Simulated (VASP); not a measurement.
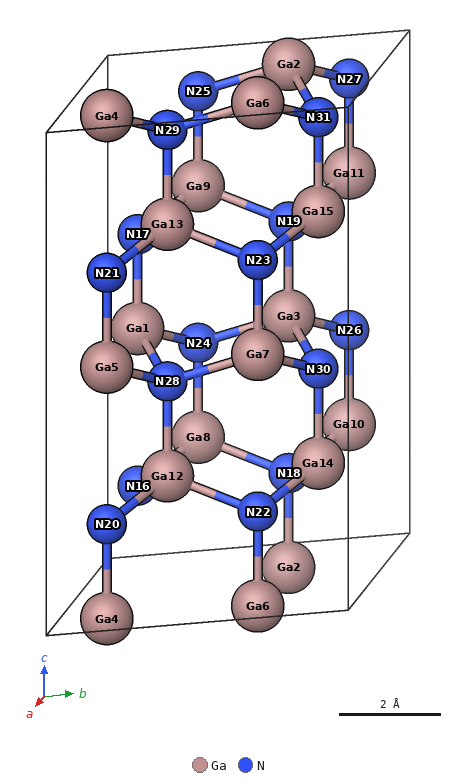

Figure 1. The input geometry of run A (ball-and-stick view of the cell of the calculation, seen slightly off an axis; atoms are numbered from 1 in the order of the input).

# Ga15N16: a changed input and its effect

System: Ga15N16 (defect cell, 31 atoms in the cell).
Method of run A: Kohn-Sham DFT of a periodic cell, PBEsol, VASP PAW PBE potentials, recommended, spin-polarised (VASP 6.6.1).

The structure derives from an entry of the Crystallography Open Database. 

### INCAR, run A
```
SYSTEM = Ga15N16
  PREC = Accurate
  ENCUT = 450
  EDIFF = 1E-5
  ISMEAR = 0
  SIGMA = 0.03
  LREAL = Auto
  LASPH = .TRUE.
  NELM = 120
  ALGO = Normal
  ISIF = 2
  LWAVE = .FALSE.
  LCHARG = .FALSE.
  ISPIN = 2
  MAGMOM = 0 0 0 0 0 0 0 0 0 0 0 0 0 0 0 0.5 0 0 0 0 0 0 0 0 0.5 0 0.5 0 0.5 0 0
  LORBIT = 11
  GGA = PS
  NBANDS = 162
  NELECT = 276.0
```

### KPOINTS, run A
```
Automatic mesh
0
G
  3 3 2
  0 0 0
```

### POSCAR, run A
```
Ga15N16
1.0
    6.3800000000      0.0000000000      0.0000000000
   -3.1900000000      5.5252420762      0.0000000000
    0.0000000000      0.0000000000     10.3780000000
Ga N
15 16
Direct
    0.3333333333      0.1666666667      0.5000000000
    0.3333333333      0.6666666667      0.0000000000
    0.3333333333      0.6666666667      0.5000000000
    0.8333333333      0.1666666667      0.0000000000
    0.8333333333      0.1666666667      0.5000000000
    0.8333333333      0.6666666667      0.0000000000
    0.8333333333      0.6666666667      0.5000000000
    0.1666666667      0.3333333333      0.2500000000
    0.1666666667      0.3333333333      0.7500000000
    0.1666666667      0.8333333333      0.2500000000
    0.1666666667      0.8333333333      0.7500000000
    0.6666666667      0.3333333333      0.2500000000
    0.6666666667      0.3333333333      0.7500000000
    0.6666666667      0.8333333333      0.2500000000
    0.6666666667      0.8333333333      0.7500000000
    0.3333333333      0.1666666667      0.1875000000
    0.3333333333      0.1666666667      0.6875000000
    0.3333333333      0.6666666667      0.1875000000
    0.3333333333      0.6666666667      0.6875000000
    0.8333333333      0.1666666667      0.1875000000
    0.8333333333      0.1666666667      0.6875000000
    0.8333333333      0.6666666667      0.1875000000
    0.8333333333      0.6666666667      0.6875000000
    0.1666666667      0.3333333333      0.4375000000
    0.1666666667      0.3333333333      0.9375000000
    0.1666666667      0.8333333333      0.4375000000
    0.1666666667      0.8333333333      0.9375000000
    0.6666666667      0.3333333333      0.4375000000
    0.6666666667      0.3333333333      0.9375000000
    0.6666666667      0.8333333333      0.4375000000
    0.6666666667      0.8333333333      0.9375000000
```

Command:
```bash
cat potpaw_PBE.64/Ga_d/POTCAR potpaw_PBE.64/N/POTCAR > POTCAR
mpirun -np 1 vasp_std > vasp.out
```

Hardware: 1 thread of Intel Xeon (Sapphire Rapids), 256 GiB of memory available, shared host.

### OSZICAR and lines of OUTCAR (run A)
```
N       E                     dE             d eps       ncg     rms          rms(c)
DAV:   1     0.443938954785E+04    0.44394E+04   -0.96217E+04  4032   0.287E+03
DAV:   2     0.976230346964E+03   -0.34632E+04   -0.33000E+04  3888   0.833E+02
DAV:   3    -0.721922363638E+02   -0.10484E+04   -0.99129E+03  4822   0.292E+02
DAV:   4    -0.206759074955E+03   -0.13457E+03   -0.13095E+03  4472   0.109E+02
DAV:   5    -0.220948362506E+03   -0.14189E+02   -0.14091E+02  6192   0.361E+01    0.281E+01
DAV:   6    -0.193201571388E+03    0.27747E+02   -0.10724E+02  6872   0.588E+01    0.846E+00
DAV:   7    -0.194414888404E+03   -0.12133E+01   -0.18661E+01  4432   0.121E+01    0.732E+00
DAV:   8    -0.194177224513E+03    0.23766E+00   -0.15414E+00  5488   0.938E+00    0.362E+00
DAV:   9    -0.194169496943E+03    0.77276E-02   -0.72442E-01  4792   0.315E+00    0.191E+00
DAV:  10    -0.194142381309E+03    0.27116E-01   -0.14820E-01  4840   0.235E+00    0.897E-01
DAV:  11    -0.194135748727E+03    0.66326E-02   -0.10463E-01  5272   0.133E+00    0.436E-01
DAV:  12    -0.194136700900E+03   -0.95217E-03   -0.24881E-02  4584   0.660E-01    0.220E-01
DAV:  13    -0.194137008878E+03   -0.30798E-03   -0.45767E-03  5696   0.863E-01    0.109E-01
DAV:  14    -0.194137209682E+03   -0.20080E-03   -0.15065E-03  5848   0.276E-01    0.542E-02
DAV:  15    -0.194137232068E+03   -0.22386E-04   -0.52815E-04  4696   0.236E-01    0.312E-02
DAV:  16    -0.194137240023E+03   -0.79546E-05   -0.19558E-04  5200   0.721E-02    0.199E-02
DAV:  17    -0.194137240717E+03   -0.69363E-06   -0.24590E-05  3048   0.522E-02
   1 F= -.19413724E+03 E0= -.19413724E+03  d E =-.566465E-05  mag=     2.0000
[... from OUTCAR:]
  free energy    TOTEN  =      -194.13724072 eV
  energy without entropy =     -194.13723505  energy(sigma->0) =     -194.13723788
 E-fermi :   5.2898     XC(G=0): -11.6798     alpha+bet :-12.8117
  free  energy   TOTEN  =      -194.1372407165 eV
  energy  without entropy=     -194.1372350519  energy(sigma->0) =     -194.13723788
```

For run B the input was changed thus:
```diff
-  ISPIN = 2
-  MAGMOM = 0 0 0 0 0 0 0 0 0 0 0 0 0 0 0 0.5 0 0 0 0 0 0 0 0 0.5 0 0.5 0 0.5 0 0
+  NBANDS = 158
-  NBANDS = 162
```

Predict how the results change.

With the same functional and potentials, run B lies 8.2 meV per atom higher. The gap of 0.15 eV on the mesh closes. The largest force goes from 1.440 to 1.467 eV/Å. The SCF takes 23 iterations against 17.

### OSZICAR and lines of OUTCAR (run B)
```
N       E                     dE             d eps       ncg     rms          rms(c)
DAV:   1     0.454778009896E+04    0.45478E+04   -0.96832E+04  1970   0.294E+03
DAV:   2     0.101673609003E+04   -0.35310E+04   -0.33840E+04  1896   0.871E+02
DAV:   3    -0.642086876713E+02   -0.10809E+04   -0.10283E+04  2342   0.301E+02
DAV:   4    -0.205725316792E+03   -0.14152E+03   -0.13816E+03  2140   0.114E+02
DAV:   5    -0.220919196282E+03   -0.15194E+02   -0.15076E+02  3072   0.375E+01    0.280E+01
DAV:   6    -0.194151611349E+03    0.26768E+02   -0.12942E+02  3336   0.613E+01    0.129E+01
DAV:   7    -0.196074170409E+03   -0.19226E+01   -0.74415E+01  2880   0.314E+01    0.104E+01
DAV:   8    -0.194523815677E+03    0.15504E+01   -0.65075E+00  2400   0.148E+01    0.780E+00
DAV:   9    -0.195195790467E+03   -0.67197E+00   -0.90367E+00  2456   0.104E+01    0.106E+01
DAV:  10    -0.194044440439E+03    0.11514E+01   -0.12660E+01  2296   0.876E+00    0.284E+00
DAV:  11    -0.193997621775E+03    0.46819E-01   -0.68276E-01  2432   0.588E+00    0.240E+00
DAV:  12    -0.193923359736E+03    0.74262E-01   -0.20991E-01  2944   0.305E+00    0.117E+00
DAV:  13    -0.193893280339E+03    0.30079E-01   -0.60362E-02  2768   0.190E+00    0.764E-01
DAV:  14    -0.193906698736E+03   -0.13418E-01   -0.16747E-01  3072   0.180E+00    0.346E+00
DAV:  15    -0.193887333254E+03    0.19365E-01   -0.38191E-01  2328   0.163E+00    0.723E-01
DAV:  16    -0.193883224804E+03    0.41085E-02   -0.10072E-02  2344   0.197E+00    0.503E-01
DAV:  17    -0.193883514947E+03   -0.29014E-03   -0.53640E-03  2456   0.381E-01    0.464E-01
DAV:  18    -0.193882836329E+03    0.67862E-03   -0.12701E-03  2712   0.267E-01    0.104E-01
DAV:  19    -0.193882877419E+03   -0.41091E-04   -0.48085E-04  2840   0.315E-01    0.305E-02
DAV:  20    -0.193883010920E+03   -0.13350E-03   -0.28630E-04  2416   0.916E-02    0.144E-01
DAV:  21    -0.193882948213E+03    0.62706E-04   -0.42243E-05  1648   0.496E-02    0.985E-02
DAV:  22    -0.193882916890E+03    0.31324E-04   -0.29317E-05  1568   0.514E-02    0.552E-02
DAV:  23    -0.193882914826E+03    0.20635E-05   -0.22053E-05  1424   0.592E-02
   1 F= -.19388291E+03 E0= -.19387797E+03  d E =-.989474E-02
[... from OUTCAR:]
  free energy    TOTEN  =      -193.88291483 eV
  energy without entropy =     -193.87302009  energy(sigma->0) =     -193.87796746
 E-fermi :   5.1363     XC(G=0): -11.6841     alpha+bet :-12.8117
  free  energy   TOTEN  =      -193.8829148260 eV
  energy  without entropy=     -193.8730200859  energy(sigma->0) =     -193.87796746
```

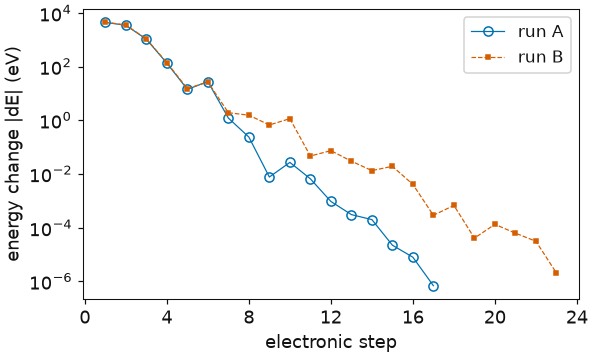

Figure 2. Convergence of the two runs: energy change |dE| against the electronic step. Run A takes 17 steps in all, and run B takes 23.

### The two runs side by side

| quantity | run A | run B |
| --- | --- | --- |
| outcome | converged | converged |
| free energy per atom (eV) | −6.2625 | −6.2543 |
| gap on the mesh (eV) | 0.15 | 0.00 |
| net moment of the cell (μB) | 2.00 | – |
| largest force (eV/Å) | 1.440 | 1.467 |
| SCF iterations | 17 | 23 |
| irreducible k-points | 6 | 6 |
| plane waves at Γ | 7950 | 7950 |

Time and hardware: of two timed runs behind this (PBEsol single point; inputs of 31 atoms), the shorter took 17 min of wall time and the longer 18 min, on one MPI rank of Intel Xeon Platinum 8488C (Sapphire Rapids). The machines were shared with other jobs, which can slow a run.
